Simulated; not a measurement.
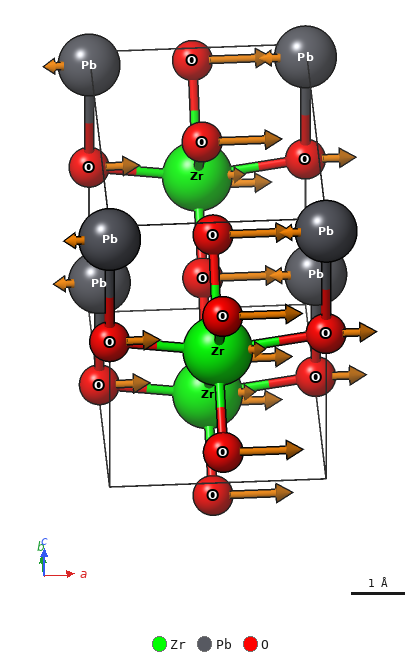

The lowest optical mode of solid ZrPbO3, space group Amm2 (No. 38), at the zone centre. The orange arrows are the displacements of the atoms (eigenvector over the root of the mass), of arbitrary overall length and sign. Style: ball-and-stick. Shown: the conventional cell (2 times the calculation's cell), from a free direction. Lengths and directions refer to the drawn axes. Only the shorter bonds are drawn.

These are results of DFT PBEsol, scalar-relativistic, plane waves, PAW, not measurements.

Input file:
```yaml
crystal:
  lattice:
    - [4.1154860469, 0.0, 0.0]
    - [0.0, 2.9307191455, 2.9975743557]
    - [0.0, -2.9307191455, 2.9975743557]
  atoms:
    - { symbol: Zr, position: [0.5, 0.5076828776, 0.5076828776] }
    - { symbol: Pb, position: [0.0, -0.049787711, -0.049787711] }
    - { symbol: O, position: [0.5, 0.5618582368, 0.0293263604] }
    - { symbol: O, position: [0.5, 0.0293263604, 0.5618582368] }
    - { symbol: O, position: [0.0, 0.5579202362, 0.5579202362] }
basis:
  ecutwfc: 420
kpoints:
  mp_grid: { grid: [6, 6, 6] }
hamiltonian:
  xc: pbesol
scf:
  occupations: { method: fixed }
output:
  eigenvalues: true
phonons:
  method: dfpt
  dielectric: true
  rigid_motions: translations
  eigenvectors: true
```

Run as
```bash
dft run input.yaml --threads 2 --pin off --max-ram 7168MiB --backend cpu --events-out ev --progress --plain --runs-dir out
```

Frequencies are those without the non-analytic (LO–TO) term.

Q: Is the structure stable against all modes at this point?

A: No. This is the B₁ mode at 71i cm⁻¹, the lowest optical level, infrared- and Raman-active by symmetry. The O (4e) and O (2a) and Zr sublattices move against the Pb sublattice, along a; the kinetic energy is shared as O 53 %, Pb 34 %, Zr 13 %. The frequency is imaginary, so the structure is unstable against this distortion. Freezing in the drawn pattern lowers the space group from Amm2 to Cm (No. 8). Its infrared intensity is 16 (D/Å)²/amu.

The PBEsol phonon run behind this needed 3.9 min (wall time) on 2 threads of Arm Neoverse V2, with a peak memory of 1.3 GiB. The host was shared, and the program was a development build.
